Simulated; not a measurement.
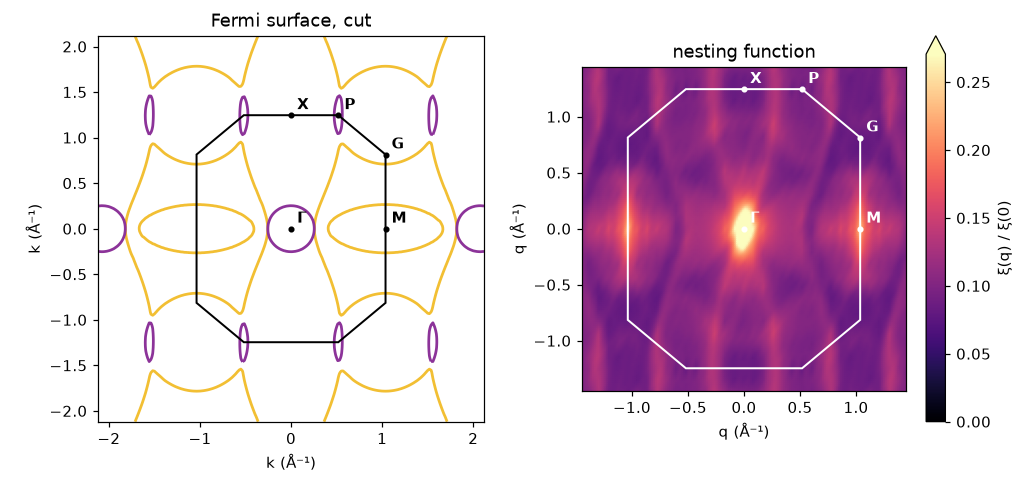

LuC2 (I4/mmm): a cut of the Fermi surface and the nesting function ξ(q) = Σ δ(ε_k) δ(ε_k+q) over all sheets (each δ a Gaussian as wide as the level changes between mesh points, at least 0.03 eV; heights depend on it), both in the plane through Γ, M and X.

These are results of DFT PBE, scalar-relativistic, plane waves, PAW; levels and slopes on a dense k mesh at the converged density, not measurements. No spin polarisation. Mesh 24×24×24, interpolated with the band slopes. Unrelaxed database geometry. The cell comes from a database of computed structures, not from a measurement.

Where is the strongest nesting away from q = 0?

Answer. The highest maximum lies at M, at q = (−0.50, −0.50, 0.50) in units of the primitive reciprocal vectors. It reaches 0.25 of the value at q = 0, against a mean of 0.11. A peak of ξ alone doesn't prove an instability there.

Spin-orbit coupling is left out; with Lu it can split, shift or remove sheets. The mesh is coarse (steps of 0.10 Å⁻¹). Necks and pockets thinner than about two mesh steps aren't resolved, so separate pockets may in truth be joined.

Time and hardware: the run behind this (3 atoms in its input) needed 62 s of wall time on one thread of Arm Neoverse V1. Launch command: `dft run input.yaml --threads 1 --pin off --max-ram 3072MiB --backend cpu --events-out ev --progress --plain --runs-dir out`. The host was shared, and the program was a development build.
